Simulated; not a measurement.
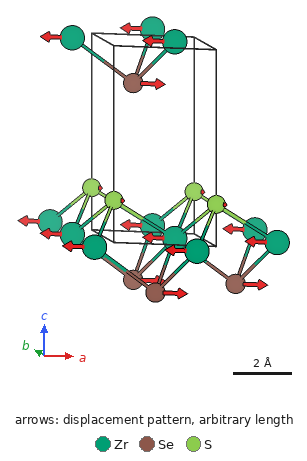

The lowest optical mode of solid ZrSeS, space group P3m1 (No. 156), at the zone centre. The red arrows are the displacements of the atoms (eigenvector over the root of the mass), of arbitrary overall length and sign. Style: ball-and-stick. Shown: the cell of the calculation, slightly off an axis.

Method: DFT PBE, scalar-relativistic, plane waves, PAW. Set-up: plane-wave cutoff 420 eV; k-point mesh 12 × 12 × 4; occupations fixed; no spin polarisation.

Frequencies are those without the non-analytic (LO–TO) term.

Question: Is the structure stable against all modes at this point?

Answer: Yes: this softest mode has a real frequency, and so have all others here. That speaks for this wave vector alone: the rest of the zone isn't judged here. This is the E mode (doubly degenerate; one member of the set is drawn) at 3.24 THz, the lowest optical level, infrared- and Raman-active by symmetry. The Se and S sublattices move against the Zr sublattice, along a; the kinetic energy is shared as Se 50 %, Zr 49 %, S 1 %. Its infrared intensity is 34 (D/Å)²/amu for the set.

Limits of the set-up: without a dispersion correction the spacing of layers or molecules that only dispersion holds together is unreliable.

A run of the PBE phonon calculation behind this took 21 min of wall time on one thread of Intel Xeon Platinum 8259CL (Skylake/Cascade Lake), with a peak memory of 2.5 GiB. Launch command: `dft run input.yaml --threads 1 --pin off --max-ram 2560MiB --backend cpu --events-out ev --progress --plain --runs-dir out`. The host was shared, and the program was a development build.
